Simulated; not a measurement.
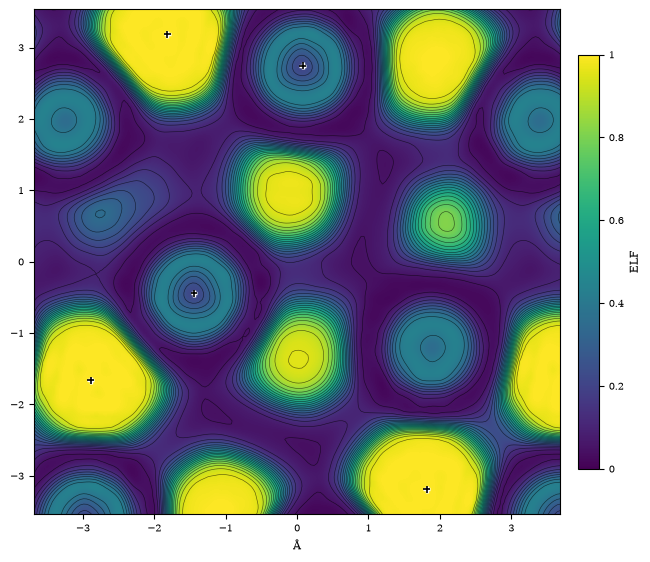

The ELF on a plane through atoms (crosses mark nuclei in the plane).

These are results of DFT PBE, scalar-relativistic, plane waves, PAW, not measurements.

Candidates:
A. BiAu2, a = 8.08 Å, b = 8.08 Å, c = 8.08 Å, α = 90.00°, β = 90.00°, γ = 90.00°. Space group Fd-3m; a structure from a database of computed crystals, not necessarily the ambient phase; started from the database_227 prototype, which need not be the ambient phase.
B. MgH2, a = 4.51 Å, b = 5.44 Å, c = 4.93 Å, α = 90.00°, β = 90.00°, γ = 90.00°. Space group Pbcn; a structure from a database of computed crystals, not necessarily the ambient phase; started from the database_60 prototype, which need not be the ambient phase.
C. Au, a = 4.16 Å, b = 4.16 Å, c = 4.16 Å, α = 90.00°, β = 90.00°, γ = 90.00°. Space group Fm-3m; a structure from a database of computed crystals, not necessarily the ambient phase; computed without spin polarisation.

Which candidate gave the map?

Answer. Candidate B: MgH2 on the (111) plane of the conventional cell, which holds Mg and H. Mg–H (1.92 Å): the ELF climbs to about 1 towards the hydrogen; a hydride-like H with a filled shell, bound largely ionically.

Run times: 3 timed runs behind this (PBE cell relaxation) took 3.5 to 94 s of wall time each, on 1 to 8 threads of various Arm Neoverse and Intel Xeon processors. Launch command of the longest: `dft run input.yaml --threads 1 --pin off --max-ram 2560MiB --backend cpu --events-out ev --progress --plain --runs-dir out`. The hosts were shared, and the program was a development build.
